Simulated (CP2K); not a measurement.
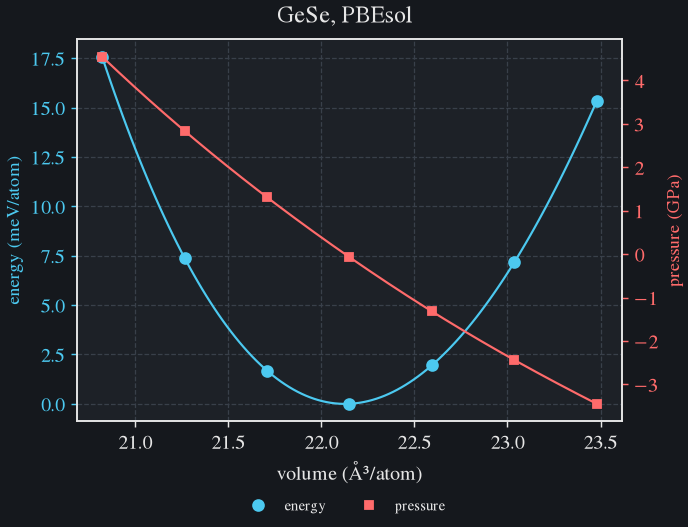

The plot gives the computed energy and pressure against volume for GeSe, space group Fm-3m (No. 225).

Cell as given: a = 3.972 Å, b = 3.972 Å, c = 3.972 Å, α = 60.00°, β = 60.00°, γ = 60.00°; 2 atoms.

Calculation (CP2K 2026.2): DFT in Gaussian orbitals with a plane-wave density, no spin polarisation; energies at scaled volumes of the given cell, shape and fractions fixed, counted from the fit's minimum, third-order Birch-Murnaghan fit. Level: PBEsol.

k mesh 8×8×8; occupations Fermi–Dirac; smearing width 0.01 eV; potentials GTH PBE with UZH TZVP basis; density cutoff 6123 eV; program settings ngrids 4, basis sets Se TZVP-MOLOPT-PBE-GTH-q6, basis sets Ge TZVP-MOLOPT-PBE-GTH-q4, cutoff ry 450 Ry, rel cutoff ry 60 Ry.

Give the values behind the plot as a table.

```csv
volume (Å³/atom),energy (meV/atom),pressure (GPa)
20.82,17.57,4.55
21.27,7.39,2.84
21.71,1.68,1.31
22.15,0.00,-0.07
22.59,1.96,-1.32
23.04,7.18,-2.44
23.48,15.35,-3.45
```

Timing: the PBEsol equation of state behind this (2 atoms in its input) took 2.7 min on one thread of Intel Xeon Platinum 8259CL (Skylake/Cascade Lake). The host was shared with other jobs.
